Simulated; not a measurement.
**Run report: Eu4Bi2O, single-point calculation (part 1 of 2)**

- system: Eu4Bi2O (7 atoms in the cell)
- method: DFT, PBEsol, plane waves, PAW, Ueff = 6 eV on Eu f, spin-polarised

The structure derives from a Materials Project entry. Figures and captions count atoms from 1; the log counts them from 0 in places.

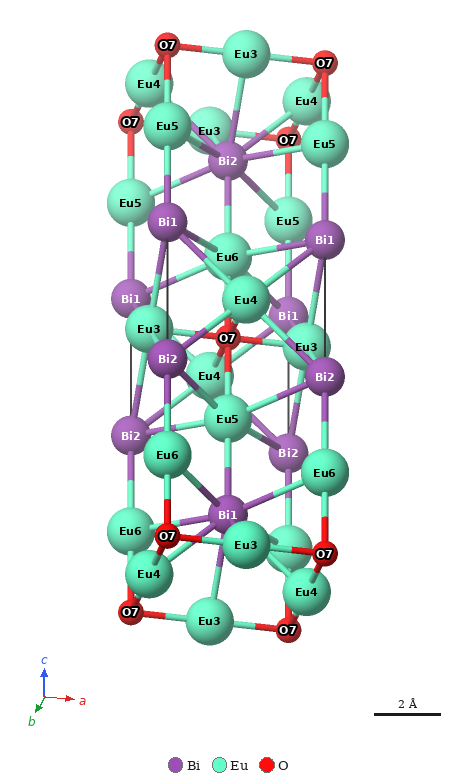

Figure 1. The structure as given in the input (ball-and-stick view of the cell 2 times as large as that of the calculation, set on its symmetry axes, seen at an oblique angle; atoms are numbered from 1 in the order of the input). An atom can appear more than once, as a periodic image.

## The input
```yaml
crystal:
  lattice:
    - [-2.4600057315, 2.4600057315, 8.5377755416]
    - [2.4600057315, -2.4600057315, 8.5377755416]
    - [2.4600057315, 2.4600057315, -8.5377755416]
  atoms:
    - { symbol: Bi, position: [0.6394586843, 0.6394586843, 0.0] }
    - { symbol: Bi, position: [0.3605413157, 0.3605413157, 0.0] }
    - { symbol: Eu, position: [0.0, 0.5, 0.5], spin: 7.38 }
    - { symbol: Eu, position: [0.5, 0.0, 0.5], spin: 7.38 }
    - { symbol: Eu, position: [0.8348999816, 0.8348999816, 0.0], spin: 7.53 }
    - { symbol: Eu, position: [0.1651000184, 0.1651000184, 0.0], spin: 7.53 }
    - { symbol: O, position: [0.0, 0.0, 0.0] }
basis:
  ecutwfc: 420
kpoints:
  mp_grid: { grid: [10, 10, 10] }
hamiltonian:
  xc: pbesol
  hubbard: { sites: [{ species: Eu, l: f, u_eff: 6.0 }] }
scf:
  occupations: { method: gaussian, width: 0.05 }
  lower_state_search: standard
output:
  forces: true
  eigenvalues: true
  stress: true
magnetization:
  spin_polarized: true
```

Run on 8 threads of Arm Neoverse V1, 24 GiB of memory available, shared host.

Run as:
```bash
dft run input.yaml --threads 8 --pin off --max-ram 14336MiB --backend cpu --events-out ev --progress --plain --runs-dir out
```

## Output
```
basis.fft_grid_basis auto: the FFT boxes are laid along the combinations [[1, 0, 1], [0, 1, 1], [0, 0, 1]] of the cell's own vectors, 4.920, 4.920 and 9.219 Å long. The dense box has 36×36×64 points. Along the cell's own vectors, as sized, it would have 64×64×64, 3.16 times as many. Of the 16 symmetry operations that the crystal satisfies within crystal.symmetry.tolerance (time reversal apart; of a slab, those that keep its plane) the dense box along the cell's own vectors carries 16, and the one as laid loses 12 of those. basis.fft_grid_basis: typed keeps the cell's own vectors: state it where this run's energies or levels are differenced outside the engine with another run's, or held beside a run that keeps those vectors.
Bi: projections on atomic orbitals take those of the free atom [Xe 4f14] 5d10 6s2 6p3, of charge +0.00 (hamiltonian.pseudopotentials.projection_atoms); the dataset's partial waves leave at most 4.7e-5 of an orbital's norm unspanned inside its sphere
Eu: projections on atomic orbitals take those of the free atom [Kr 4d10] 4f7 5s2 5p6 5d0 6s2, of charge +0.00 (hamiltonian.pseudopotentials.projection_atoms); the dataset's partial waves leave at most 1.0e-3 of an orbital's norm unspanned inside its sphere
O: projections on atomic orbitals take those of the free atom [He] 2s2 2p4, of charge +0.00 (hamiltonian.pseudopotentials.projection_atoms); the dataset's partial waves leave at most 1.9e-8 of an orbital's norm unspanned inside its sphere
Engine: dft, aarch64-unknown-linux-gnu
Pseudopotentials: kind: paw
Pseudopotential: Bi, paw, valence charge 15, recommended cutoff 420 eV (normal), Bi.paw
Pseudopotential: Eu, paw, valence charge 17, recommended cutoff 420 eV (normal), Eu.paw
Pseudopotential: O, paw, valence charge 6, recommended cutoff 420 eV (normal), O.paw
Functional definition: PBEsol
  exchange = pbesol_x
  correlation = pbesol_c
Crystal: 7 atoms, lattice volume = 206.670 Å³
Basis set: ecut = 420 eV, 4065 PW (Γ), FFT grids on a1+a3, a2+a3, a3, exchange–correlation on 72×72×128 points (8 copies of the dense FFT grid, shifted against one another)
Bands: 81, of which v1, the nominal top of the filled ones, is band 52 counted from 1 (51 counted from 0)
Symmetry: 16 space group operations
Space group: I4/mmm (ITA 139), of the structure as read, at distance tolerance 5.9e-5 Å
Magnetic group: BNS 139.531 (UNI 1191), of the structure as read, at distance tolerance 5.9e-5 Å
k-points: 102 of 1000
Non-local potential: Bi, projectors of the file, l = 0: 2, l = 1: 2, l = 2: 2, l = 3: 2
Non-local potential: Eu, projectors of the file, l = 0: 3, l = 1: 2, l = 2: 2, l = 3: 3
Non-local potential: O, projectors of the file, l = 0: 2, l = 1: 2, l = 2: 1
PAW form: soft (Blöchl's): semilocal exchange-correlation on the pseudo side does not see the compensation charge
PAW frozen core: Bi, regenerated for the run's functional, and the local potential with it (the file was generated under x = pbe(κ = 0.804, μ = 0.2195149727645171), c = pbe(β = 0.06672455060314922))
PAW frozen core: Eu, regenerated for the run's functional, and the local potential with it (the file was generated under x = pbe(κ = 0.804, μ = 0.2195149727645171), c = pbe(β = 0.06672455060314922))
PAW frozen core: O, regenerated for the run's functional, and the local potential with it (the file was generated under x = pbe(κ = 0.804, μ = 0.2195149727645171), c = pbe(β = 0.06672455060314922))
PAW one-centre angular grid: Bi, 590 points (default); XC on 64 Gauss nodes
PAW one-centre angular grid: Eu, 590 points (default); XC on 64 Gauss nodes
PAW one-centre angular grid: O, 110 points (default); XC on 64 Gauss nodes
Initial density: superposition of atomic densities (chi_scale 0.1, normalization cell, long waves kept (reshape's long-wave potential 0.79 eV rms))
Starting moments: Σ|m| = 29.82 μB on 4 of 7 sites
Initial wavefunctions: pseudopotential atomic-orbital guess
Functional: x = pbesol(κ = 0.804, μ = 0.12345679012345678), c = pbesol(β = 0.046)
SCF iter   1: F=—  HF=-59702.446158 eV  |F-HF|=—  |Δ(HF+E_count)|=         —  Δρ=2.67e-1 (↑2.67e-1 ↓2.07e-1)  dr2=1.34e1  dr2_m=1.06e2  M=28.000 μB ∫|m|=29.271 μB  β_m=1.00  ethr=3.10e-3  ⟨swp⟩=6.3  Hψ=67884  notcnv=0  defer=19
preconditioner: auto → Resta (q_TF=auto, 2.433 Å⁻¹)  ε∞=3.4  [insulator: Δε(μ)=0.071 eV  Ē_g=16.270 eV  σ=0.050 eV  W_gap=0.65  n_scr=50 (ndim 8)  ℏωp=25.3 eV  f_vac=0.000  D(μ)=0.06/eV (n_scr^D=0)  ε∞_Penn≈3.4]
spin=Collinear: Resta preconditioning applied to the charge; magnetization (m = ρ↑ − ρ↓) channel mixes plain (no charge-response kernel on spin).
SCF iter   2: F=—  HF=-59678.357100 eV  |F-HF|=—  |Δ(HF+E_count)|=    2.41e1  Δρ=4.34e-2 (↑4.34e-2 ↓2.09e-2)  dr2=3.07e0  dr2_m=1.67e0  M=28.000 μB ∫|m|=28.807 μB  β_m=1.00  ethr=3.10e-3  ⟨swp⟩=3.9  Hψ=43706  notcnv=0  defer=1851
SCF iter   3: F=—  HF=-59688.356253 eV  |F-HF|=—  |Δ(HF+E_count)|=    1.00e1  Δρ=1.24e-2 (↑1.24e-2 ↓6.37e-3)  dr2=7.59e-1  dr2_m=4.89e-2  M=28.000 μB ∫|m|=28.686 μB  β_m=1.00  ethr=2.95e-3  ⟨swp⟩=5.2  Hψ=40842  notcnv=0  defer=1824
SCF iter   4: F=—  HF=-59698.725914 eV  |F-HF|=—  |Δ(HF+E_count)|=    1.04e1  Δρ=4.66e-3 (↑4.26e-3 ↓4.66e-3)  dr2=8.26e-2  dr2_m=2.56e-2  M=28.000 μB ∫|m|=28.672 μB  β_m=0.30  ethr=7.30e-4  ⟨swp⟩=6.7  Hψ=44597  notcnv=0  defer=1885
SCF iter   5: F=—  HF=-59704.821954 eV  |F-HF|=—  |Δ(HF+E_count)|=    6.10e0  Δρ=5.46e-3 (↑2.58e-3 ↓5.46e-3)  dr2=2.96e-2  dr2_m=2.79e-2  M=28.000 μB ∫|m|=28.651 μB  β_m=0.30  ethr=7.94e-5  ⟨swp⟩=4.7  Hψ=37739  notcnv=0  defer=1854
Mixer restart at iter 5: flushing history
spin-set hold released at iteration 5 (site moments contracting): the magnetisation degrees of freedom join the quasi-Newton model from the next iteration; the mixer history was flushed
SCF iter   6: F=—  HF=-59707.230082 eV  |F-HF|=—  |Δ(HF+E_count)|=    2.41e0  Δρ=5.44e-3 (↑3.05e-3 ↓5.44e-3)  dr2=1.59e-2  dr2_m=3.29e-2  M=28.000 μB ∫|m|=28.638 μB  β_m=0.63  ethr=2.84e-5  ⟨swp⟩=5.2  Hψ=36372  notcnv=0  defer=1868
SCF iter   7: F=—  HF=-59709.590076 eV  |F-HF|=—  |Δ(HF+E_count)|=    2.36e0  Δρ=2.56e-3 (↑2.56e-3 ↓1.54e-3)  dr2=1.94e-3  dr2_m=7.90e-3  M=28.000 μB ∫|m|=28.624 μB  β_m=0.81  ethr=1.53e-5  ⟨swp⟩=6.3  Hψ=46067  notcnv=0  defer=2001
SCF iter   8: F=—  HF=-59709.596988 eV  |F-HF|=—  |Δ(HF+E_count)|=   6.91e-3  Δρ=6.19e-4 (↑6.19e-4 ↓4.85e-4)  dr2=1.87e-3  dr2_m=1.12e-4  M=28.000 μB ∫|m|=28.636 μB  β_m=0.75  ethr=1.87e-6  ⟨swp⟩=3.8  Hψ=32728  notcnv=0  defer=1885
SCF iter   9: F=—  HF=-59709.596567 eV  |F-HF|=—  |Δ(HF+E_count)|=   4.20e-4  Δρ=7.13e-4 (↑7.13e-4 ↓1.73e-4)  dr2=8.46e-4  dr2_m=2.99e-4  M=28.000 μB ∫|m|=28.633 μB  β_m=0.62  ethr=1.80e-6  ⟨swp⟩=4.0  Hψ=33848  notcnv=0  defer=1846
SCF iter  10: F=—  HF=-59709.596311 eV  |F-HF|=—  |Δ(HF+E_count)|=   2.56e-4  Δρ=3.12e-4 (↑3.12e-4 ↓5.92e-5)  dr2=1.32e-4  dr2_m=6.06e-5  M=28.000 μB ∫|m|=28.635 μB  β_m=0.60  ethr=8.13e-7  ⟨swp⟩=2.8  Hψ=24285  notcnv=0  defer=1824
SCF iter  11: F=—  HF=-59709.596255 eV  |F-HF|=—  |Δ(HF+E_count)|=   5.63e-5  Δρ=6.29e-5 (↑6.29e-5 ↓3.21e-5)  dr2=6.37e-6  dr2_m=3.26e-6  M=28.000 μB ∫|m|=28.637 μB  β_m=0.80  ethr=1.27e-7  ⟨swp⟩=2.2  Hψ=24458  notcnv=0  defer=1821
SCF iter  12: F=—  HF=-59709.596363 eV  |F-HF|=—  |Δ(HF+E_count)|=   1.08e-4  Δρ=1.26e-5 (↑1.26e-5 ↓3.98e-6)  dr2=5.45e-7  dr2_m=7.69e-8  M=28.000 μB ∫|m|=28.637 μB  β_m=0.77  ethr=6.13e-9  ⟨swp⟩=2.1  Hψ=24123  notcnv=0  defer=1817
SCF iter  13: F=—  HF=-59709.596363 eV  |F-HF|=—  |Δ(HF+E_count)|=   5.57e-9  Δρ=4.83e-6 (↑3.78e-6 ↓4.83e-6)  dr2=1.45e-7  dr2_m=3.69e-9  M=28.000 μB ∫|m|=28.638 μB  β_m=0.72  ethr=5.24e-10  ⟨swp⟩=2.1  Hψ=22494  notcnv=0  defer=1815
SCF iter  14: F=-59709.596363 eV  HF=-59709.596363 eV  |F-HF|=2.76e-9  |Δ(HF+E_count)|=   6.40e-9  Δρ=1.67e-6 (↑1.67e-6 ↓9.92e-7)  dr2=1.37e-8  dr2_m=1.43e-9  M=28.000 μB ∫|m|=28.638 μB  ethr=9.62e-11  ⟨swp⟩=17.6  Hψ=97747  notcnv=0
SCF 1 converged in 14 iterations: F = -59709.596363 eV  dr2 = 1.37e-8
  greatest PAW one-centre occupation: 1.001 electrons in one spin orbital (limit 2), on the Eu atom at site 2 (counted from 0), in its partial waves of l = 0
Following another order of moments beside the converged state, stage 1: an SCF sets out from the point that it leads to. It is the close's own density with some sites' moments turned against the others'
Initial density: handed on by an earlier stage of this run
Starting moments: Σ|m| = 29.82 μB on 4 of 7 sites; this step starts from the density that it was given
Initial wavefunctions: those handed on with the density
iter 1 solved again at ethr=2.62e-6 eV; its pass at ethr=3.10e-3 eV (dr2=2.73e-3 eV) is discarded
```

The run behind this (7 atoms in its input) took 1.9 min of wall time on 8 threads of Arm Neoverse V1. The machine was shared, so the time is rough. The program was a development build.
